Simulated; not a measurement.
## Ti4Al9: geometry relaxation (part 2 of 2)

Continued. System: Ti4Al9 (slab, 13 atoms in the cell). Method: DFT PBEsol, scalar-relativistic, plane waves, PAW, no spin polarisation; cutoff 420 eV, 9×6×1 k-mesh, Gaussian smearing of 0.1 eV. The structure derives from an entry of the Crystallography Open Database. It belongs to a series of runs on one base structure; here: (1 1 0) slab, atoms relaxed.

Geometry of the input (Å; fractional positions):
```
3.9724  0.0000  0.0000
0.0000  6.3340  0.0000
0.0000  0.0000  22.4223
Al 0.0000  0.8104  0.3345
Al 0.5000  0.1234  0.3631
Ti 0.0000  0.4327  0.3914
Al 0.5000  0.7156  0.4172
Ti 0.0000  0.9984  0.4431
Al 0.5000  0.3077  0.4714
Al 0.0000  0.6208  0.5000
Al 0.5000  0.9338  0.5286
Ti 0.0000  0.2431  0.5569
Al 0.5000  0.5259  0.5828
Ti 0.0000  0.8088  0.6086
Al 0.5000  0.1181  0.6369
Al 0.0000  0.4311  0.6655
```

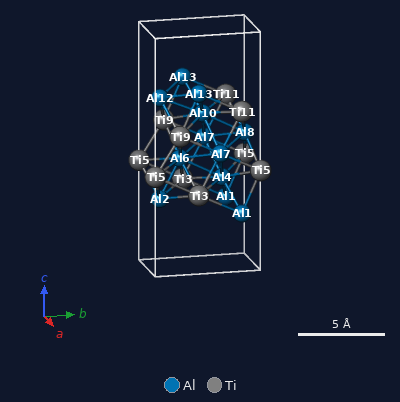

The geometry at step 3 of the log (ball-and-stick view of the cell of the calculation, with the vacuum cut short, seen slightly off an axis; atoms are numbered from 1 in the order of the input).

```
WARN: The output density's exchange-correlation potential varies sharply where the density is thin. Do not read a vacuum level from v_tot or v_xc, or from such a field of the output density. On a cell that repeats whose density bears no net charge and no dipole along the vacuum's axis use v_es (v_loc + v_h of the components); under efield.dipole_correction with no amplitude use v_es + v_field, which holds any external_charges[].barrier, or the levels of the report's work_function block, which leave it out; under a non-zero efield.amplitude the vacuum is tilted and has no level; on a cell that repeats and bears such a dipole with no correction it is tilted too, and efield.dipole_correction with no amplitude gives each side of its ramp a level where efield: is served; in a cell that repeats whose density bears a net charge (total_charge, or a fill off its count) it is curved and has none; of a slab under crystal.periodic whose density bears no net charge use v_es, which has a level on each side, short of where the two are joined; of another it falls or rises all the way out and has none; of a slab beside external_charges read slab_vacuum_level instead, which it has where they leave it neutral. The grid or the basis barely resolves most such structure, and the values can differ between equally converged runs; as a rule a tighter scf.convergence.dr2_threshold does not remove it. Where the density itself ripples (under the LDA too) a higher basis.ecutwfc lessens it. The files hold the spikes' plane waves up to the density's cutoff. Files: v_tot_of_output_density and the like, and their columns of v_z.tsv (output.write_potential); v_xc_of_output_density and the like, and their columns of v_comp_z.tsv (output.write_potential_components). Measured: with its Gaussian average of σ = 0.25 Å subtracted twice, the exchange-correlation potential is over 0.1 eV at 1 of the grid points where the equally averaged density (valence and model cores) is under 1e-3 e/Å³, and 0.132 eV at the most among them, at an averaged density of 1.6e-8 e/Å³. The input density's (outcome.potential() and, of a run that writes arrays, v_tot and v_xc) is over 0.1 eV, so measured, at 37 points of its own thin density, 0.139 eV at the most. See output.write_potential in the manual, Limitations
SCF converged after 5 iterations
Free energy (F): -14615.523253 eV
Harris-Foulkes:  -14615.523253 eV  (|F-HF|=3.40e-8)
Internal energy: -14615.484002 eV  (E = F + TS)
E sigma→0 (E₀):  -14615.503628 eV
Entropy (-TS):   -0.039251 eV (-3.019 meV/atom)
Fermi energy:    0.866193 eV
Dipole field:    D = -0.000002 V/Å  (p = -0.000006 e·Å, saw-weighted, corrected)
Work function:   Φ+ = 4.5678 eV   Φ− = 4.5677 eV
Levels:          The Fermi level and band energies are counted from a zero that moves with the ramp; work functions are not
--- Per-component energies (eV) ---
  E_band       = -1309.919801
  E_kinetic    = 1289.567336
  E_local      = -37857.231096  (includes V_loc(G=0)·N_el)
  E_nonlocal   = 137.595453
  E_hartree    = 18289.592835
  E_xc         = -735.565093
  E_vxc        = -740.594723  (∫ρ·V_xc dr)
  E_paw        = -8185.584184  (= ΣΔE_a)
  E_vpaw       = -718.469763  (= ΣTr[D̂ρ^β])
  E_aug_tail   = 0.000442  (compensation charges beyond the density's cutoff)
  E_efield     = 0.000000  (sawtooth field / dipole correction)
  E_vefield    = -0.000000  (∫n·V_field dr)
  E_ewald      = 12445.410516
  E_core_change = 0.729788  (= ΣΔE_core)
  E_smearing   = -0.039251  (= −TS)
  E_closure    = 0.000000  (closes the sum)
  Σ components = -14615.523253   (vs F -14615.523253, Δ=0.00e0)
--- Forces (eV/Å), atoms counted from 1 ---
  atom   1  Al     0.00000000     0.00565025    -0.00544687
  atom   2  Al     0.00000000     0.00389219    -0.00530249
  atom   3  Ti     0.00000000    -0.00708540    -0.00247224
  atom   4  Al     0.00000000    -0.00379752     0.00443252
  atom   5  Ti     0.00000000     0.00529923     0.00804151
  atom   6  Al     0.00000000     0.00144894    -0.00057409
  atom   7  Al     0.00000000    -0.00001156     0.00000098
  atom   8  Al     0.00000000    -0.00144183     0.00058543
  atom   9  Ti     0.00000000    -0.00528763    -0.00804058
  atom  10  Al     0.00000000     0.00378025    -0.00443694
  atom  11  Ti     0.00000000     0.00709409     0.00247821
  atom  12  Al     0.00000000    -0.00388564     0.00529245
  atom  13  Al     0.00000000    -0.00565562     0.00544457
  max |Σ_I F_I| component: 2.47e-6 eV/Å
--- Band table (eV; the first three rows and the last of 20) ---
  k-point 0: bands = ["-55.7842", "-55.7841", "-55.4607", "-55.4277", "-32.2879", "-32.2875", "-32.1503", "-32.1501", "-32.0990", "-32.0941", "-31.9652", "-31.9336", "-31.9214", "-31.7913", "-31.7665", "-31.6631", "-8.6294", "-7.3139", "-6.0168", "-4.9476", "-4.8681", "-3.8959", "-3.2807", "-3.0462", "-2.0974", "-1.3970", "-1.2856", "-0.7218", "-0.6535", "-0.2974", "-0.2393", "-0.1817", "0.0223", "0.2641", "0.2850", "0.4150", "0.4396", "0.9013", "0.9921", "1.4746", "1.7591", "1.7612", "1.7999", "1.9778", "2.0603", "2.1880", "2.2998", "2.4147", "2.9987", "3.3154", "3.3970"]
  k-point 1: bands = ["-55.7842", "-55.7841", "-55.4607", "-55.4278", "-32.2880", "-32.2876", "-32.1503", "-32.1501", "-32.0983", "-32.0933", "-31.9652", "-31.9337", "-31.9215", "-31.7921", "-31.7670", "-31.6631", "-8.5331", "-7.2422", "-6.1689", "-5.6649", "-4.3123", "-4.0213", "-3.4284", "-2.6913", "-1.9147", "-1.4829", "-1.0500", "-0.7308", "-0.6710", "-0.2892", "-0.1719", "-0.1192", "0.0316", "0.1266", "0.2726", "0.4922", "0.5938", "0.9632", "1.0164", "1.2483", "1.3509", "1.7832", "1.8835", "1.9634", "2.1527", "2.2934", "2.3284", "2.5253", "2.9666", "3.3619", "3.4559"]
  k-point 2: bands = ["-55.7842", "-55.7841", "-55.4607", "-55.4278", "-32.2881", "-32.2879", "-32.1502", "-32.1500", "-32.0969", "-32.0916", "-31.9653", "-31.9337", "-31.9218", "-31.7937", "-31.7680", "-31.6632", "-8.2633", "-7.1738", "-6.5990", "-5.9969", "-4.6448", "-4.0962", "-3.0283", "-2.1804", "-1.9411", "-1.2210", "-0.8320", "-0.6781", "-0.4518", "-0.3763", "-0.1664", "-0.1302", "0.0107", "0.0923", "0.2734", "0.5705", "0.7639", "0.8524", "1.0438", "1.1293", "1.2327", "1.6910", "1.7147", "2.0116", "2.0749", "2.3393", "2.6483", "2.6751", "2.9645", "3.4116", "3.6743"]
  k-point 19: bands = ["-55.7835", "-55.7834", "-55.4599", "-55.4271", "-32.2867", "-32.2865", "-32.1662", "-32.1659", "-32.0942", "-32.0891", "-31.9839", "-31.9502", "-31.9197", "-31.7928", "-31.7670", "-31.6619", "-6.3983", "-5.9057", "-5.2196", "-5.1050", "-4.9755", "-4.2768", "-3.7445", "-3.2848", "-3.1364", "-2.3326", "-1.9659", "-1.6130", "-1.1412", "-1.0989", "-0.6252", "-0.5890", "-0.4673", "-0.1723", "0.2171", "0.4605", "0.8942", "1.0164", "1.3297", "1.4712", "1.6298", "1.9276", "1.9346", "2.0088", "2.1314", "2.2074", "2.3334", "2.3536", "2.6495", "2.7738", "2.9111"]
--- Relaxed structure (4 steps of the walk, 4 accepted, 0 SCFs on fresh bases) ---
  F+E_penalty+E_count = -14615.52325344 eV   max|allowed force component| = 8.041e-3 eV/Å
  atoms:
    - { symbol: Al, position: [0.0, 0.827091892113563, 0.33483480107910474] }
    - { symbol: Al, position: [0.5, 0.11805105559780832, 0.3635066055218182] }
    - { symbol: Ti, position: [0.0, 0.41582107632227, 0.3904929627035599] }
    - { symbol: Al, position: [0.5, 0.7124347258817868, 0.4127218011550827] }
    - { symbol: Ti, position: [0.0, 1.0032544135650476, 0.4473128961098345] }
    - { symbol: Al, position: [0.5, 0.31308384774043313, 0.4703430920364467] }
    - { symbol: Al, position: [0.0, 0.6207558131961625, 0.49999999229606323] }
    - { symbol: Al, position: [0.5, 0.9284274912499786, 0.5296568599713519] }
    - { symbol: Ti, position: [0.0, 0.23825693624206368, 0.5526870995632545] }
    - { symbol: Al, position: [0.5, 0.5290769270789211, 0.5872782210509276] }
    - { symbol: Ti, position: [0.0, 0.8256901888336102, 0.6095070008769452] }
    - { symbol: Al, position: [0.5, 0.12346017525288093, 0.6364934594897403] }
    - { symbol: Al, position: [0.0, 0.4144197183254733, 0.6651652081458708] }
```

**Trajectory as extended XYZ (Å, eV, eV/Å), 4 frames, from step=1 to step=4**
```
13
Lattice="3.9724 0.0000 0.0000 0.0000 6.3340 0.0000 0.0000 0.0000 22.4223" Properties=species:S:1:pos:R:3:forces:R:3 step=1 energy=-14615.30667
Al    0.0000    5.1330    7.5000    0.0000   0.2261  -0.0659
Al    1.9862    0.7816    8.1417    0.0000   0.0224   0.0881
Ti    0.0000    2.7410    8.7758    0.0000  -0.6553  -0.0453
Al    1.9862    4.5324    9.3556    0.0000  -0.0814  -0.4041
Ti    0.0000    6.3238    9.9353    0.0000   0.4860   0.5854
Al    1.9862    1.9492   10.5695    0.0000   0.1618  -0.1722
Al    0.0000    3.9319   11.2112    0.0000   0.0000   0.0000
Al    1.9862    5.9146   11.8528    0.0000  -0.1618   0.1722
Ti    0.0000    1.5400   12.4870    0.0000  -0.4860  -0.5854
Al    1.9862    3.3313   13.0667    0.0000   0.0814   0.4041
Ti    0.0000    5.1227   13.6465    0.0000   0.6553   0.0453
Al    1.9862    0.7481   14.2806    0.0000  -0.0224  -0.0881
Al    0.0000    2.7308   14.9223    0.0000  -0.2261   0.0659
13
Lattice="3.9724 0.0000 0.0000 0.0000 6.3340 0.0000 0.0000 0.0000 22.4223" Properties=species:S:1:pos:R:3:forces:R:3 step=2 energy=-14615.48149
Al    0.0000    5.1944    7.5448    0.0000   0.1705  -0.0212
Al    1.9862    0.7689    8.1914    0.0000  -0.1647  -0.1676
Ti    0.0000    2.6349    8.7501    0.0000   0.0614   0.1205
Al    1.9862    4.5147    9.2889    0.0000   0.0454  -0.0725
Ti    0.0000    6.3900   10.0518    0.0000  -0.4318  -0.2482
Al    1.9862    1.9841   10.5571    0.0000   0.1091  -0.0258
Al    0.0000    3.9319   11.2112    0.0000   0.0000   0.0000
Al    1.9862    5.8796   11.8652    0.0000  -0.1091   0.0258
Ti    0.0000    1.4737   12.3705    0.0000   0.4318   0.2482
Al    1.9862    3.3491   13.1334    0.0000  -0.0455   0.0725
Ti    0.0000    5.2289   13.6722    0.0000  -0.0614  -0.1205
Al    1.9862    0.7609   14.2309    0.0000   0.1647   0.1676
Al    0.0000    2.6694   14.8775    0.0000  -0.1705   0.0212
13
Lattice="3.9724 0.0000 0.0000 0.0000 6.3340 0.0000 0.0000 0.0000 22.4223" Properties=species:S:1:pos:R:3:forces:R:3 step=3 energy=-14615.52185
Al    0.0000    5.2295    7.5067    0.0000   0.0456   0.0012
Al    1.9862    0.7522    8.1561    0.0000  -0.0288  -0.0284
Ti    0.0000    2.6357    8.7521    0.0000  -0.0039   0.0190
Al    1.9862    4.5163    9.2479    0.0000  -0.0218   0.0359
Ti    0.0000    6.3540   10.0338    0.0000   0.0089  -0.0387
Al    1.9862    1.9871   10.5444    0.0000  -0.0138   0.0165
Al    0.0000    3.9319   11.2112    0.0000   0.0000   0.0000
Al    1.9862    5.8767   11.8779    0.0000   0.0137  -0.0165
Ti    0.0000    1.5097   12.3885    0.0000  -0.0089   0.0387
Al    1.9862    3.3475   13.1744    0.0000   0.0219  -0.0359
Ti    0.0000    5.2281   13.6702    0.0000   0.0039  -0.0190
Al    1.9862    0.7775   14.2662    0.0000   0.0288   0.0285
Al    0.0000    2.6342   14.9156    0.0000  -0.0456  -0.0012
13
Lattice="3.9724 0.0000 0.0000 0.0000 6.3340 0.0000 0.0000 0.0000 22.4223" Properties=species:S:1:pos:R:3:forces:R:3 step=4 energy=-14615.52325
Al    0.0000    5.2388    7.5078    0.0000   0.0056  -0.0054
Al    1.9862    0.7477    8.1507    0.0000   0.0039  -0.0053
Ti    0.0000    2.6338    8.7558    0.0000  -0.0071  -0.0025
Al    1.9862    4.5126    9.2542    0.0000  -0.0038   0.0044
Ti    0.0000    6.3546   10.0298    0.0000   0.0053   0.0080
Al    1.9862    1.9831   10.5462    0.0000   0.0014  -0.0006
Al    0.0000    3.9319   11.2112    0.0000   0.0000   0.0000
Al    1.9862    5.8807   11.8761    0.0000  -0.0014   0.0006
Ti    0.0000    1.5091   12.3925    0.0000  -0.0053  -0.0080
Al    1.9862    3.3512   13.1681    0.0000   0.0038  -0.0044
Ti    0.0000    5.2299   13.6666    0.0000   0.0071   0.0025
Al    1.9862    0.7820   14.2716    0.0000  -0.0039   0.0053
Al    0.0000    2.6249   14.9145    0.0000  -0.0057   0.0054
```

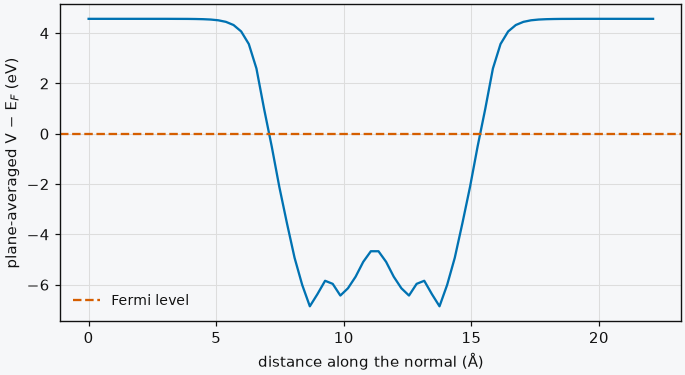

Plane average of the electrostatic potential energy of an electron across the cell, from the Fermi level. The vacuum level lies 4.57 eV above the Fermi level.

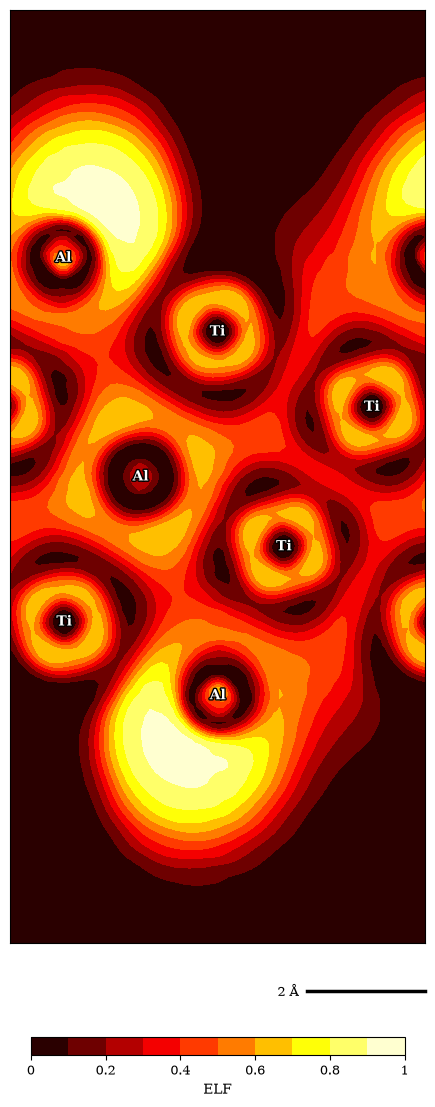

ELF on the (100) plane of the calculation cell, a cut from vacuum to vacuum. Atoms in the plane: Al and Ti. Ti–Al (2.70 Å): the ELF is about 0.35 at the midpoint, as expected for metallic bonding. Ti–Al (2.78 Å): the ELF is about 0.30 at the midpoint (no localised pair between them). Ti–Al (2.78 Å): the ELF is about 0.30 at the midpoint; no shared electron pair. The strong features right at Ti lie inside the PAW spheres (semicore, d or f shells) and say nothing about bonding. The plotted fields are those of the smooth pseudo-waves, so they aren't physical inside the PAW spheres.

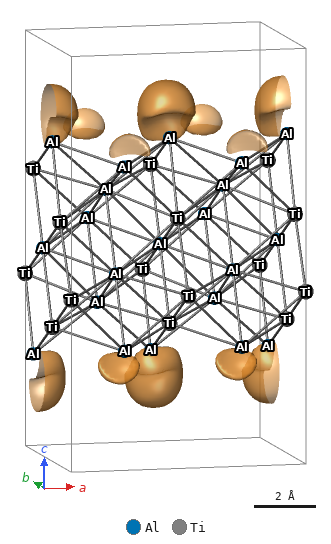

Isosurface of the electron localisation function at 0.8 (orange), seen slightly off an axis. Only the valence region is drawn (cores and ρ < 0.01 e/Å³ removed). Sticks mark near contacts. Profiles from the grid: Al–Al (2.70 Å): the ELF peaks at about 0.65 between the atoms. Ti–Al (2.70 Å): the ELF is about 0.35 at the midpoint, which marks nearly free electrons, as in a simple metal.

**Results in brief**

| quantity | value |
| --- | --- |
| outcome | converged |
| electrons treated | 75 |
| free energy | −14615.5233 eV |
| work function, top face | 4.57 eV |
| work function, bottom face | 4.57 eV |
| Fermi energy | 0.866 eV |
| gap on the k-point mesh | none (metallic) |
| final volume | 564.18 Å³ |
| work function (upper face) | 4.57 eV |
| largest force (length of the vector) at the end | 0.010 eV/Å |
| wall time | 6.4 min |
| peak memory | 0.83 GiB |

Warnings of the run: the exchange-correlation potential is rough where the density is thin.

Hardware: one thread of Arm Neoverse V1. The host was shared, and the program was a development build.
